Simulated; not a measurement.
TiCl₂: several calculations on one system

### Relaxation

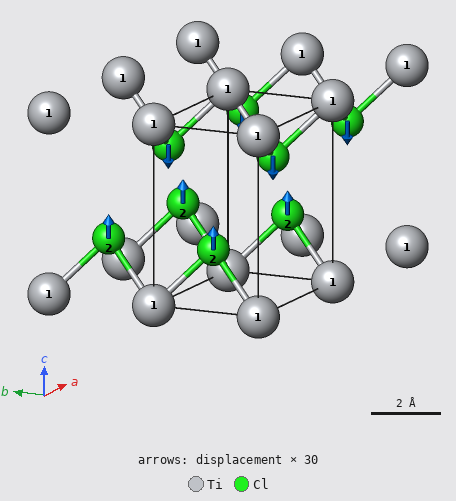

A relaxation of crystalline TiCl$_{2}$ (set up in P-3m1). The starting structure is drawn; blue arrows show the displacements (the part carried along by the change of the cell is left out), magnified 30 times.

Style: ball-and-stick. Shown: the cell of the calculation, repeated 2 × 2 × 1 with one cell outlined, from a free direction.

Case: volume × 0.91, shape and atoms relaxed.

The calculation used an electronic-structure code, DFT PBE+D3(BJ), scalar-relativistic, plane waves, PAW.

Input file:
```yaml
crystal:
  lattice:
    - [3.1673698033, 0.0, 0.0]
    - [-1.5836849016, 2.7430227129, 0.0]
    - [0.0, 0.0, 5.9685677593]
  atoms:
    - { symbol: Ti, position: [0.0, 0.0, 0.0] }
    - { symbol: Cl, position: [0.3333333333, 0.6666666667, 0.2650422586] }
    - { symbol: Cl, position: [0.6666666667, 0.3333333333, 0.7349577414] }
basis:
  ecutwfc: 420
kpoints:
  mp_grid: { grid: [15, 15, 8] }
hamiltonian:
  xc: pbe
  dispersion: d3bj
scf:
  occupations: { method: gaussian, width: 0.1 }
output:
  forces: true
  stress: true
  eigenvalues: true
relax:
  adjacent_minimum: "off"
  f_tol: 0.01
  max_steps: 30
  cell: { stress_tol: 0.1, fix: [volume] }
```

Launched with:
```bash
dft run input.yaml --threads 1 --pin off --max-ram 2560MiB --backend cpu --events-out ev --progress --plain --runs-dir out
```

**Which element moves most?**

Chlorine: up to 0.026 Å, against 0.000 Å for titanium.

**Describe the change and its energy.**

The energy falls by 7.3 meV per cell of the calculation in 2 accepted moves (3 points after the start). The largest force component goes from 0.29 to 0.0018 eV/Å. The pressure goes from 5.74 to 4.37 GPa. At 1 point the geometry stayed and the basis and grid were re-selected for the new cell (energy shift of less than 0.05 meV per cell of the calculation at most each time). The largest moves relative to the cell, 0.026 Å, are those of Cl2 and Cl3. Cl2 goes along +c. Ti stays in place. The drawn cell changes at constant volume: a = b 3.167 → 3.177 Å (+0.3 %), c 5.969 → 5.934 Å (−0.6 %). Near-neighbour distances that change, for instance: Ti1–Cl2 2.418 → 2.433 Å, Ti1–Ti1 3.167 → 3.177 Å. The space group stays P-3m1 (No. 164).

### Relaxation

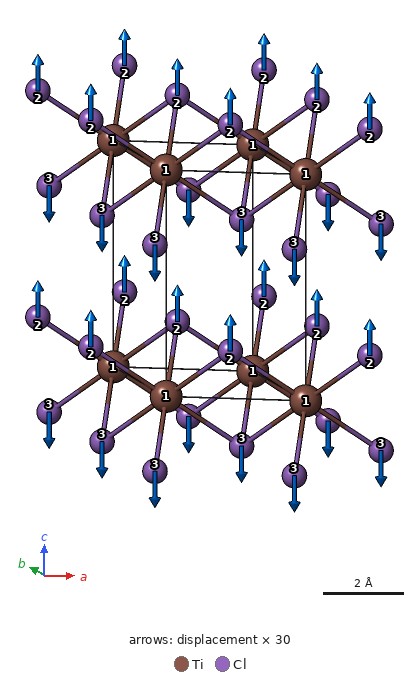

This is a relaxation of a crystal of TiCl₂ (set up in P-3m1). The starting structure is drawn; blue arrows show the displacements (the part carried along by the change of the cell is left out), magnified 30 times.

The picture is a ball-and-stick view of the cell of the calculation, seen slightly off an axis.

Theory: DFT PBE+D3(BJ), scalar-relativistic, plane waves, PAW.

Input file:
```yaml
crystal:
  lattice:
    - [3.561, 0.0, 0.0]
    - [-1.7805, 3.0839164629, 0.0]
    - [0.0, 0.0, 5.875]
  atoms:
    - { symbol: Ti, position: [0.0, 0.0, 0.0], spin: 1.58 }
    - { symbol: Cl, position: [0.3333333333, 0.6666666667, 0.25] }
    - { symbol: Cl, position: [0.6666666667, 0.3333333333, 0.75] }
basis:
  ecutwfc: 420
kpoints:
  mp_grid: { grid: [15, 15, 8] }
hamiltonian:
  xc: pbe
  dispersion: d3bj
scf:
  occupations: { method: gaussian, width: 0.1 }
output:
  forces: true
  stress: true
  eigenvalues: true
  populations: true
  write_density: true
  write_potential: true
  elf: true
  volumetric_format: npy
magnetization:
  spin_polarized: true
relax:
  adjacent_minimum: "off"
  f_tol: 0.005
  max_steps: 80
  cell: { stress_tol: 0.05 }
```

Command:
```bash
dft run input.yaml --threads 1 --pin off --max-ram 2560MiB --backend cpu --events-out ev --progress --plain --runs-dir out
```

What did the optimiser do to the structure, and how much energy did it gain?

Answer. The largest moves relative to the cell, 0.032 Å, are those of Cl2 and Cl3. Cl2 goes along +c. Ti stays in place. The volume changes by −11.7 %, with a = b 3.561 → 3.241 Å (−9.0 %), c 5.875 → 6.263 Å (+6.6 %). Near-neighbour distances that change, for instance: Ti1–Cl2 2.527 → 2.461 Å. Bond angles that change, for instance: Cl2–Ti1–Cl2 89.6° → 82.4°, Ti1–Cl2–Ti1 89.6° → 82.4°, Cl2–Ti1–Cl3 90.4° → 97.6°. The space group stays P-3m1 (No. 164). After 6 accepted moves (8 points after the start) the energy has fallen by 50.4 meV per atom. The largest force component goes from 0.095 to 0.0018 eV/Å. Pressure: −1.66 GPa at the start and 0.02 GPa at the end. The line search rejected the trial step at point 3 of the run, counted from 0. At 1 point the geometry stayed and the basis and grid were re-selected for the new cell (energy shift of 0.1 meV per atom at most each time). The program noted that the starting moments weren't kept. The run took 3 min on 1 thread of Intel(R) Xeon(R) 6975P-C (Granite Rapids), on a shared host, peak memory 0.76 GiB.

### A change

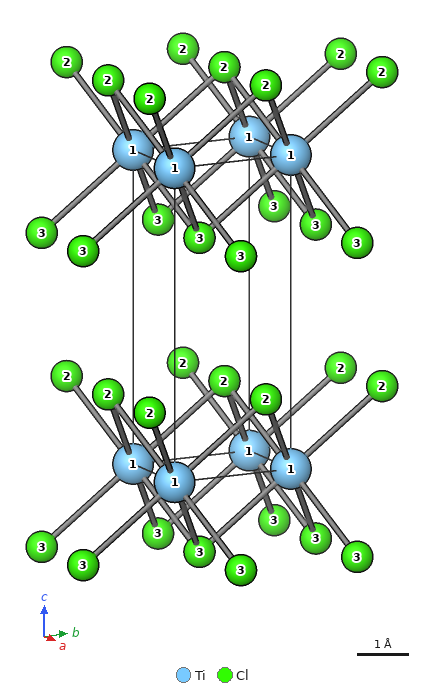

This is crystalline TiCl2 (set up in P-3m1). The picture is a ball-and-stick view of the cell of the calculation, seen slightly off an axis.

Theory: DFT PBE+D3(BJ), scalar-relativistic, plane waves, PAW. Set-up: plane-wave cutoff 420 eV; k-point mesh 15 × 15 × 8; occupations gaussian; smearing width 0.1 eV; no spin polarisation.

Change: The volume is changed by −12.0 %. The cell's shape and the atoms are relaxed at that volume.

**What is the effect?**

The drawn cell changes as follows: a = b 3.241 → 3.148 Å (−2.9 %), c 6.263 → 5.842 Å (−6.7 %); the volume changes by −12.0 %. The largest moves relative to the cell, 0.11 Å, are those of Cl2 and Cl3. Cl3 goes along −c. Ti stays in place. Some distances before and after: Cl–Ti 2.461 → 2.421 Å. The space group stays P-3m1 (No. 164). The energy rises by 39.3 meV per atom. Pressure: 0.0 GPa before, 6.8 GPa after.

Drawn alike, the variant:

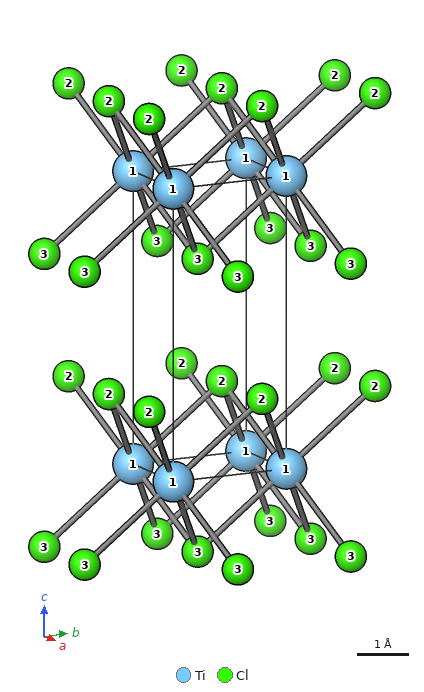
